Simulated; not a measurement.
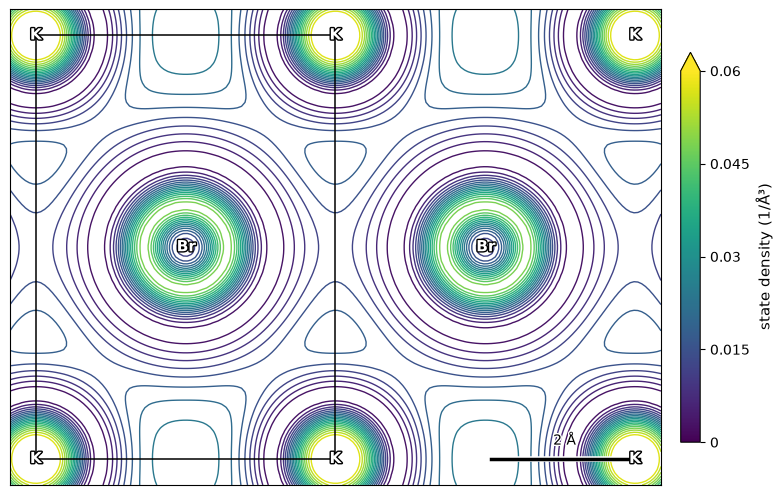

KBr. Density of the Kohn–Sham states from +3.8 to +4.5 eV about the valence-band maximum (the bottom of the conduction band), scaled to one electron a cell: a map on the (110) plane of the conventional cell.

Space group Pm-3m. The cell comes from a database of computed structures, not from a measurement.

The calculation used an electronic-structure code, DFT PBE, scalar-relativistic, plane waves, PAW.

Core electrons are frozen (PAW), so the fields are smoothed inside the atomic spheres.

```
CELL_PARAMETERS angstrom
4.04350 0.00000 0.00000
0.00000 4.04350 0.00000
0.00000 0.00000 4.04350
ATOMIC_POSITIONS crystal
K 0.00000 0.00000 0.00000
Br 0.50000 0.50000 0.50000
```

**Describe these states.**

Projected on a minimal set of atomic orbitals (Löwdin), they are K 4s (75 %) and Br 4s (25 %). In space (atomic cells sized by Bader volumes) the density divides as Br about 60 % and K about 40 %. The two measures disagree here: the projection uses a minimal set of atomic orbitals, while the spatial cells share out diffuse density by volume.

Of two timed runs behind this (inputs of 2 atoms), the shorter took 3.8 s of wall time and the longer 13 s, on one thread of Arm Neoverse N1. Launch command: `dft run input.yaml --threads 1 --pin off --max-ram 2560MiB --backend cpu --events-out ev --progress --plain --runs-dir out`. The hosts were shared with other jobs. The program was a development build.
